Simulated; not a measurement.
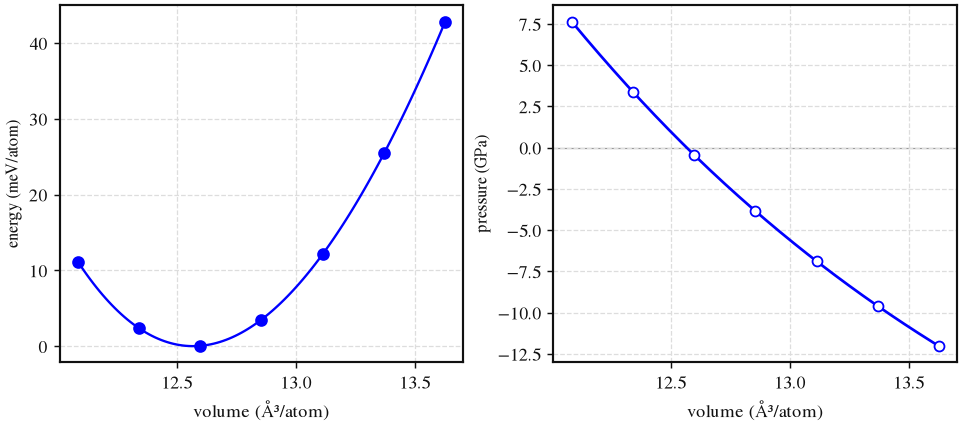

The picture above shows the energy and pressure against volume for BaTiO₃, space group P4mm (No. 99).

Starting cell:
```
CELL_PARAMETERS angstrom
3.99980 0.00000 0.00000
0.00000 3.99980 0.00000
0.00000 0.00000 4.01800
ATOMIC_POSITIONS crystal
Ba 0.00000 0.00000 0.00000
Ti 0.50000 0.50000 0.49000
O 0.00000 0.50000 0.51700
O 0.50000 0.00000 0.51700
O 0.50000 0.50000 0.01900
```

Computed with an electronic-structure code: plane-wave DFT, no spin polarisation; energies at scaled volumes of the given cell, shape and fractions fixed, counted from the fit's minimum, third-order Birch-Murnaghan fit. Level: PBEsol.

| setting | value |
| --- | --- |
| k mesh | 7×7×7 |
| occupations | Fermi–Dirac |
| smearing width | 0.05 eV |
| potentials | built-in PAW |
| wave cutoff | 420 eV |
| density cutoff | 1680 eV |

Question: How stiff is the solid, and where is its volume at rest?

Answer: A third-order Birch–Murnaghan fit gives V0 = 12.57 Å³/atom, B0 = 178 GPa and B′ = 4.5.

Question: Read off the course of the pressure.

Answer: It falls from 7.64 GPa at volume 12.08 Å³/atom to −12.03 GPa at 13.63 Å³/atom, and changes sign near 12.57 Å³/atom.

Caveats: the atomic fractions, and in a volume scan the shape, are frozen while scaling, which makes layered, chain and framework solids too stiff.

Run time: the PBEsol equation of state behind this (5 atoms in its input) needed 16 s on 2 threads of Intel Xeon Platinum 8581C (Emerald Rapids). The host was shared with other jobs. The program was a development build.
